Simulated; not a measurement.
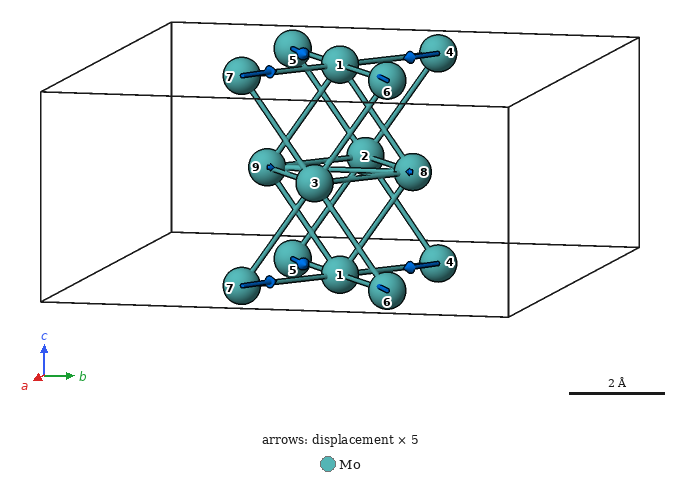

A relaxation of a wire of composition Mo. The starting structure is drawn; blue arrows show the displacements (the part carried along by the change of the cell is left out), magnified 5 times.

Style: ball-and-stick. Shown: the cell of the calculation, with the vacuum cut short, slightly off an axis.

Case: wire along [1 1 0], 9 atoms a period.

The calculation used DFT PBE, scalar-relativistic, plane waves, PAW.

The input:
```yaml
crystal:
  lattice:
    - [13.5, 0.0, 0.0]
    - [0.0, 12.5, 0.0]
    - [0.0, 0.0, 4.4695390374]
  atoms:
    - { symbol: Mo, position: [0.5, 0.5, 0.0] }
    - { symbol: Mo, position: [0.3344615171, 0.5, 0.5] }
    - { symbol: Mo, position: [0.6655384829, 0.5, 0.5] }
    - { symbol: Mo, position: [0.3344615171, 0.6264176545, 0.0] }
    - { symbol: Mo, position: [0.3344615171, 0.3735823455, 0.0] }
    - { symbol: Mo, position: [0.6655384829, 0.6264176545, 0.0] }
    - { symbol: Mo, position: [0.6655384829, 0.3735823455, 0.0] }
    - { symbol: Mo, position: [0.5, 0.6264176545, 0.5] }
    - { symbol: Mo, position: [0.5, 0.3735823455, 0.5] }
basis:
  ecutwfc: 420
kpoints:
  mp_grid: { grid: [1, 1, 8] }
hamiltonian:
  xc: pbe
scf:
  occupations: { method: gaussian, width: 0.05 }
output:
  forces: true
  stress: true
  eigenvalues: true
  populations: true
  write_density: true
  write_potential: true
  elf: true
  volumetric_format: npy
relax:
  adjacent_minimum: "off"
  f_tol: 0.02
  max_steps: 45
  cell: { fix: [a, b, alpha, beta, gamma], stress_tol: 0.03 }
```

Launched with:
```bash
dft run input.yaml --threads 4 --pin off --max-ram 9216MiB --backend cpu --events-out ev --progress --plain --runs-dir out
```

### What did the optimiser do to the structure, and how much energy did it gain?

After 7 accepted moves (8 points after the start) the energy has fallen by 3.290 eV per cell of the calculation. Largest force component: 2.5 eV/Å at the start, 0.0048 eV/Å at the end. At 1 point the geometry stayed and the basis and grid were re-selected for the new cell (energy shift of 3.3 meV per cell of the calculation at most each time). The largest moves relative to the structure's centre, 0.22 Å, are those of Mo4, Mo5, Mo6 and Mo7. Along the periodic axis the drawn cell goes c 4.470 → 4.085 Å (−8.6 %). Some distances before and after: Mo4–Mo8 3.160 → 2.887 Å, Mo1–Mo4 2.737 → 2.516 Å, Mo4–Mo5 3.160 → 2.947 Å, Mo2–Mo4 2.737 → 2.525 Å. Bond angles that change, for instance: Mo4–Mo2–Mo5 180.0° → 171.4°, Mo4–Mo2–Mo9 109.5° → 105.7°, Mo4–Mo2–Mo8 70.5° → 66.8°.

Limits of the set-up: the k-point mesh may be coarse for a cell with partly filled bands.

The PBE cell relaxation behind this (9 atoms in its input) took 54 s of wall time on 4 threads of Arm Neoverse V2, with a peak memory of 1.5 GiB. The host was shared, and the program was a development build.
